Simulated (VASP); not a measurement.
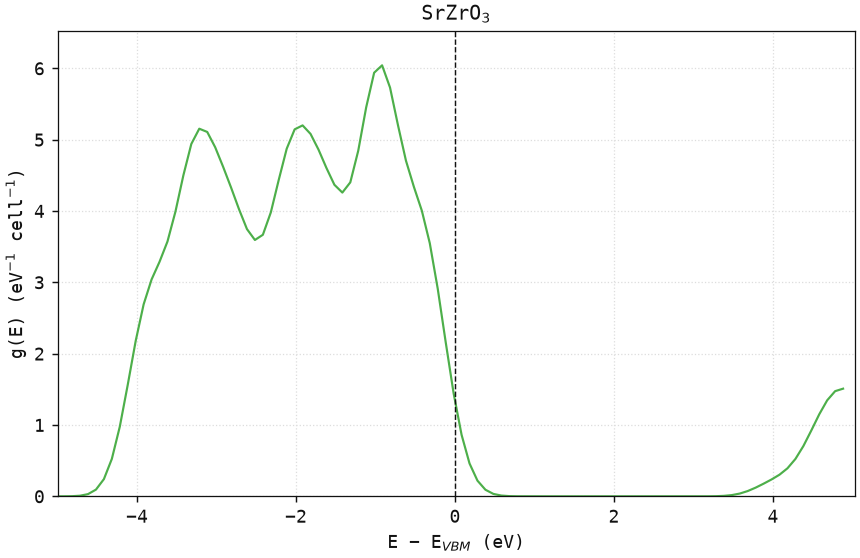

Density of states. Energies are counted from the top of the valence band. The DOS curve is built from the levels of the k mesh with Gaussians 0.55 eV wide, which also blur the band edges; ripples of that width can come from the mesh.

System: cubic perovskite-type SrZrO₃, space group Pm-3m (No. 221), 5 atoms in the cell; cubic a = 4.132 Å.

Computed with VASP 6.6.1: r2SCAN, VASP PAW PBE potentials, release 64 (Sr_sv, Zr_sv, O), no spin polarisation, no spin-orbit coupling, 6×6×6 k mesh, 520 eV cutoff, Gaussian smearing of 0.02 eV.

Metal or insulator, going by the density of states?

There is a gap; over the k points computed it is 3.91 eV (indirect; the smallest direct gap on the k mesh is 4.21 eV).

The PAW data sets were made with another functional. LDA, GGA and most meta-GGA functionals understate gaps. SrZrO3 is cubic only at high temperature; at room temperature it is distorted. The cell was derived from a database entry in an earlier step, so it needn't be the measured one.

Run time: the r2SCAN band structure behind this (5 atoms in its input) took 4.7 min on one MPI rank of Intel Xeon Platinum 8488C (Sapphire Rapids). Command: `mpirun -np 1 vasp_std > vasp.out`. The host was shared, so the time is rough.
